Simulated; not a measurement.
A series of calculations on SiO2

Part 1: Relaxation

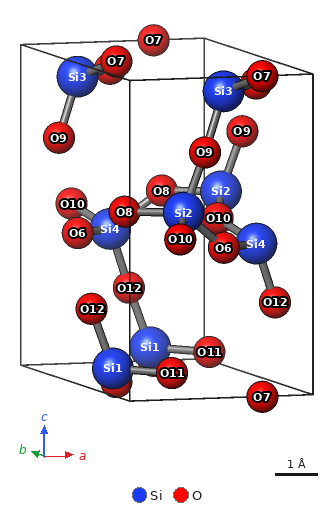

This is the input geometry for a relaxation of a crystal of SiO$_{2}$ (set up in P2_1). Style: ball-and-stick. Shown: the conventional cell (2 times the calculation's cell), slightly off an axis. Lengths and directions refer to the drawn axes.

Case: relaxed at 4 GPa.

Theory: DFT r2SCAN, scalar-relativistic, plane waves, PAW.

Input file:
```yaml
crystal:
  lattice:
    - [4.696692218, 0.0, -0.0221408102]
    - [0.0, 7.8514603011, 0.0]
    - [-2.3291920893, 0.0, 4.2727078263]
  atoms:
    - { symbol: Si, position: [0.5539120033, 0.9381513042, 0.3254900741] }
    - { symbol: Si, position: [0.4460879967, 0.4381513042, 0.6745099259] }
    - { symbol: Si, position: [0.2281839819, 0.0643532813, 0.6740547357] }
    - { symbol: Si, position: [0.7718160181, 0.5643532813, 0.3259452643] }
    - { symbol: O, position: [0.8562410694, 0.0585485393, 0.4299268872] }
    - { symbol: O, position: [0.1437589306, 0.5585485393, 0.5700731128] }
    - { symbol: O, position: [0.2757769845, 0.0011391782, -0.0003256809] }
    - { symbol: O, position: [0.5739533581, 0.4440551441, 0.4305101774] }
    - { symbol: O, position: [0.3499624118, 0.2512535527, 0.700035065] }
    - { symbol: O, position: [0.7242230155, 0.5011391782, 1.0003256809] }
    - { symbol: O, position: [0.4260466419, 0.9440551441, 0.5694898226] }
    - { symbol: O, position: [0.6500375882, 0.7512535527, 0.299964935] }
basis:
  ecutwfc: 500
kpoints:
  mp_grid: { grid: [6, 4, 6] }
hamiltonian:
  xc: r2scan
scf:
  occupations: { method: gaussian, width: 0.02 }
output:
  forces: true
  stress: true
  eigenvalues: true
relax:
  adjacent_minimum: "off"
  f_tol: 0.008
  max_steps: 50
  cell: { stress_tol: 0.08, p_target: 4.0 }
```

Run as
```bash
dft run input.yaml --threads 2 --pin off --max-ram 5120MiB --backend cpu --events-out ev --progress --plain --runs-dir out
```

Q: Predict the outcome.

A: The energy falls by 42.1 meV per atom in 6 accepted moves (7 points after the start). With the target pressure of 4 GPa, the enthalpy E + pV changes by −47.2 meV per atom. The largest force component goes from 1.2 to 0.00045 eV/Å. Pressure: 18.03 GPa at the start and 4.01 GPa at the end. The SCF was repeated once at an unchanged geometry on a basis and grid sized afresh for the cell, which shifted the energy by 0.1 meV per atom at most. The largest moves relative to the cell, 0.26 Å, are those of O7 and O10. O7 goes along +a. By element the largest moves are O 0.26 Å, Si 0.13 Å. Cell: a 4.697 → 4.605 Å (−2.0 %), b 8.523 → 8.595 Å (+0.8 %), c 7.851 → 7.818 Å (−0.4 %). Volume −1.5 %. Among the contacts that change: Si1–O11 1.569 → 1.608 Å, Si1–O12 1.558 → 1.595 Å. Bond angles that change, for instance: Si1–O7–Si3 139.7° → 131.2°, Si2–O8–Si4 139.9° → 132.1°, Si1–O12–Si4 171.9° → 167.5°. The space group stays C222_1 (No. 20). Cost: 3 min on 2 threads of Intel(R) Xeon(R) Platinum 8488C (Sapphire Rapids) (shared host), peak memory 0.96 GiB.

Step by step:

| step | E − E(0), meV/atom | largest force component, eV/Å | pressure, GPa | volume, Å³/atom | note |
| --- | --- | --- | --- | --- | --- |
| 0 | 0.00 | 1.1862 | 18.03 | 13.096 |  |
| 1 | -36.23 | 0.7069 | 10.89 | 13.437 |  |
| 2 | -54.99 | 0.2352 | 4.08 | 13.695 |  |
| 3 | -42.61 | 0.0397 | 3.76 | 12.945 |  |
| 4 | -41.95 | 0.0375 | 4.14 | 12.882 |  |
| 5 | -42.26 | 0.0115 | 4.00 | 12.894 |  |
| 6 | -42.24 | 0.0004 | 4.00 | 12.893 |  |
| 7 | -42.14 | 0.0004 | 4.01 | 12.893 | same geometry, new basis |

The end point in the same view:

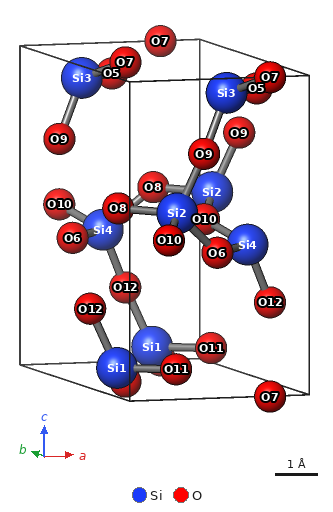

Part 2: Relaxation

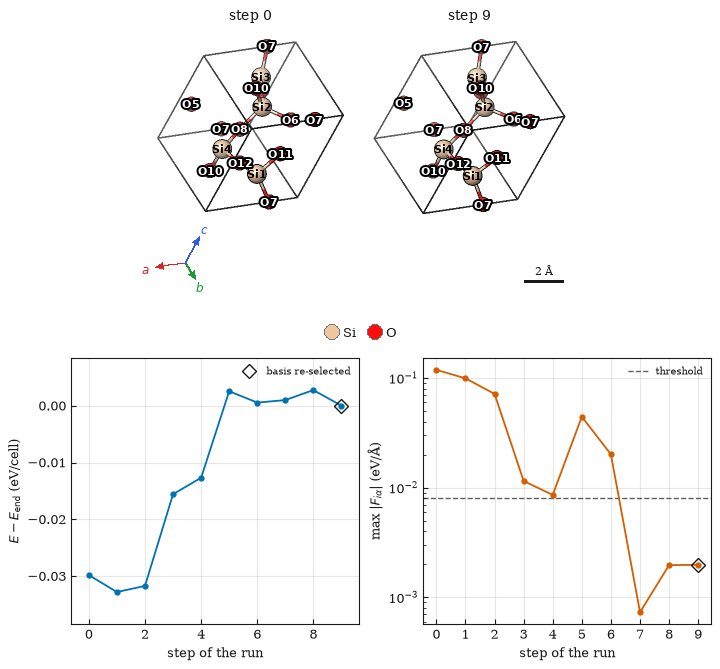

First and last geometry of a relaxation of a crystal of SiO$_{2}$ (set up in P2_1), with the history of the run. A ball-and-stick model of the cell of the calculation, seen from a free direction.

Case: relaxed at -1 GPa.

The calculation used DFT r2SCAN, scalar-relativistic, plane waves, PAW. Set-up: plane-wave cutoff 500 eV; k-point mesh 6 × 4 × 6; occupations gaussian; smearing width 0.02 eV; target pressure -1 GPa; no spin polarisation; cell and atoms relaxed; force threshold 0.008 eV/Å; at most 50 steps.

**Did the run converge, and what did it change?**

It converged. The energy rises by 29.8 meV per cell of the calculation in 8 accepted moves (9 points after the start). With the target pressure of -1 GPa, the enthalpy E + pV changes by −34.3 meV per cell of the calculation. The largest force component goes from 0.12 to 0.002 eV/Å. The pressure goes from −1.68 to −1.03 GPa. At 1 point the geometry stayed and the basis and grid were re-selected for the new cell (energy shift of 2.8 meV per cell of the calculation at most each time). The largest moves relative to the cell, 0.29 Å, are those of O atoms. Largest moves by element: O 0.29 Å, Si 0.18 Å. Cell: a 4.945 → 5.080 Å (+2.7 %), b 8.230 → 8.430 Å (+2.4 %), c 5.068 → 5.119 Å (+1.0 %), β 119.2° → 119.7°. Volume +5.7 %. Some distances before and after: O–Si 1.619 → 1.612 Å. Among the angles between lasting bonds that change: Si–O–Si 144.5° → 153.3°, Si–O–Si 144.0° → 150.7°, Si–O–Si 173.8° → 176.5°. The space group stays C222_1 (No. 20). Cost: 6.2 min on 2 threads of Intel(R) Xeon(R) Platinum 8488C (Sapphire Rapids) (shared host), peak memory 1.1 GiB.

Part 3: Series

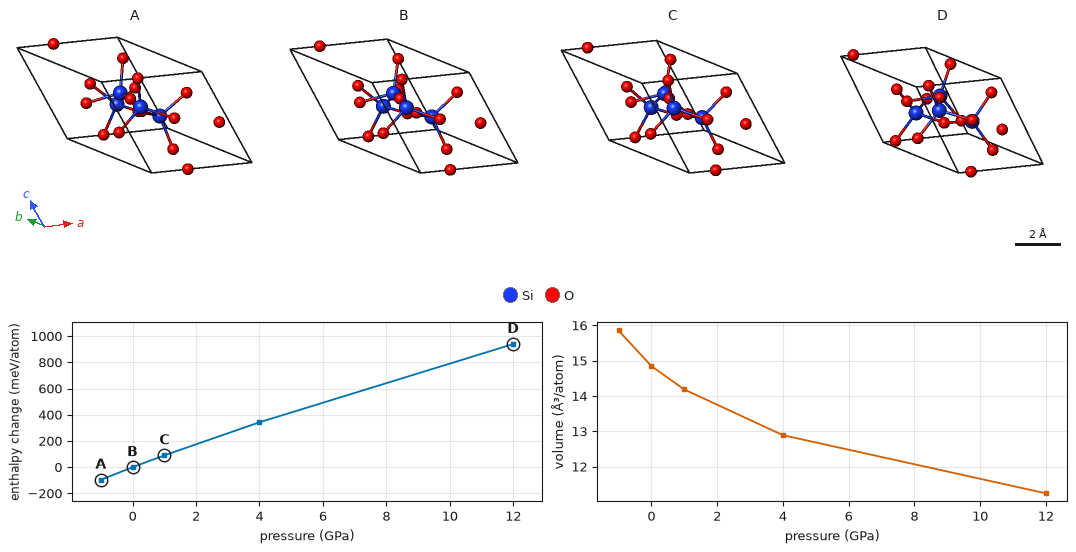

Members of a series of calculations on solid SiO2 (set up in P2_1), marked on the first curve. The picture is a ball-and-stick view of the cell of the calculation, seen from a free direction.

Theory: DFT r2SCAN, scalar-relativistic, plane waves, PAW. Set-up: plane-wave cutoff 500 eV; k-point mesh 6 × 4 × 6; occupations gaussian; smearing width 0.02 eV; no spin polarisation.

Question: Describe the series.

Answer: The structure is relaxed at several pressures. A (pressure −1.0 GPa): enthalpy change −95.7 meV/atom, volume 15.86 Å³ per atom. B (pressure 0.0 GPa): enthalpy change 0.0 meV/atom, volume 14.85 Å³ per atom. C (pressure 1.0 GPa): enthalpy change 90.6 meV/atom, volume 14.19 Å³ per atom. D (pressure 12.0 GPa): enthalpy change 940 meV/atom, volume 11.25 Å³ per atom. The rest compares A with D. The drawn cell changes as follows: a 5.080 → 4.282 Å (−15.7 %), b 8.430 → 7.546 Å (−10.5 %), c 5.119 → 4.694 Å (−8.3 %), β 119.7° → 117.1°; the volume changes by −29.1 %. Among the bonded contacts that change: O–Si 1.611 → 1.585 to 1.608 Å.
